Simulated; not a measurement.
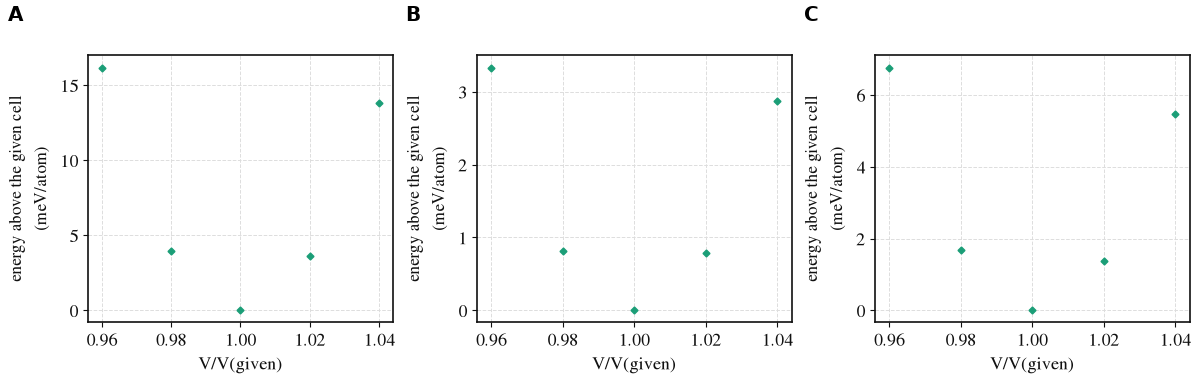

Each panel shows the energy above the given cell against V/V(given) for one of these solids: LiF, Fm-3m (No. 225), 8.2 Å³/atom; SrSi, Cmcm (No. 63), 27.7 Å³/atom; ZrN, Fm-3m (No. 225), 12.4 Å³/atom.

Computed with an electronic-structure code: plane-wave density functional theory, PAW datasets, Gaussian smearing 0.05 eV: equation of state, the given zero-pressure cell scaled in volume with shape and atoms relaxed. Level: rPW86-PBE with rVV10, no spin polarisation. The state reached is without moments.

Q: Which panel belongs to which solid?

A: A is ZrN (energy above the given cell from 0.00 meV/atom to 16.17 meV/atom); B is LiF (energy above the given cell from 0.00 meV/atom to 3.33 meV/atom); C is SrSi (energy above the given cell from 0.00 meV/atom to 6.76 meV/atom).

Cost: 15 of the runs behind this (inputs of 2 to 4 atoms) took 0.43 to 7.9 s of wall time each (median 0.43 s), on 4 threads of Arm Neoverse V1 or Arm Neoverse V2. The hosts were shared, and the program was a development build.
